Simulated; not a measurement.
Given this structure:

```yaml
crystal:
  lattice:
    - [4.62130, 0.00000, 0.00000]
    - [0.00000, 4.62130, 0.00000]
    - [0.00000, 0.00000, 3.07622]
  atoms:
    - { symbol: Mg, position: [0.00000, 0.00000, 0.00000] }
    - { symbol: Mg, position: [0.50000, 0.50000, 0.50000] }
    - { symbol: F, position: [0.30280, 0.30280, 0.00000] }
    - { symbol: F, position: [0.19720, 0.80280, 0.50000] }
    - { symbol: F, position: [0.69720, 0.69720, 0.00000] }
    - { symbol: F, position: [0.80280, 0.19720, 0.50000] }
```

What does this file describe?

Answer. Its composition is MgF$_{2}$. Its lattice is primitive tetragonal, its space group P4_2/mnm (No. 136). This arrangement goes by the name rutile. The cell comprises 2 formula units: 2 Mg, 4 F. The coordination shell of Mg holds six F in a distorted octahedral arrangement at 1.98 to 2.01 Å. The coordination shell of F holds three Mg at 1.98 to 2.01 Å. The bonds build a three-dimensional framework.

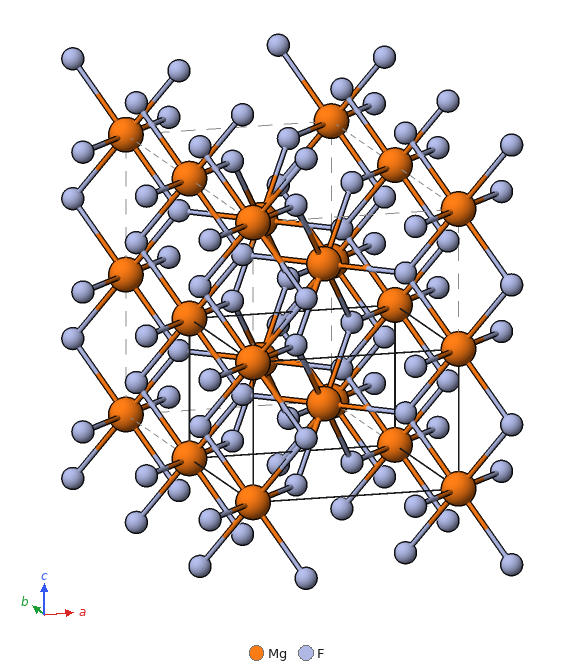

Ball-and-stick representation of a periodic structure, projected slightly off an axis. A block of 1×2×2 cells is shown, with one conventional unit cell in solid outline. A few atoms beyond the faces are included. Colours: magnesium orange, fluorine light blue.

Origin of the cell: a structure as deposited in the Crystallography Open Database. The cell was then strained or its atoms displaced on purpose. An electronic-structure calculation with the program was run on it.

The run behind this (6 atoms in its input) needed 1.3 s (wall time) on 2 threads of Intel Xeon 6975P-C (Granite Rapids), with a peak memory of 0.41 GiB. Command: `dft run input.yaml --threads 2 --pin off --max-ram 6144MiB --backend cpu --events-out ev --progress --plain --runs-dir out`. The host was shared, so the time is rough. The program was a development build.
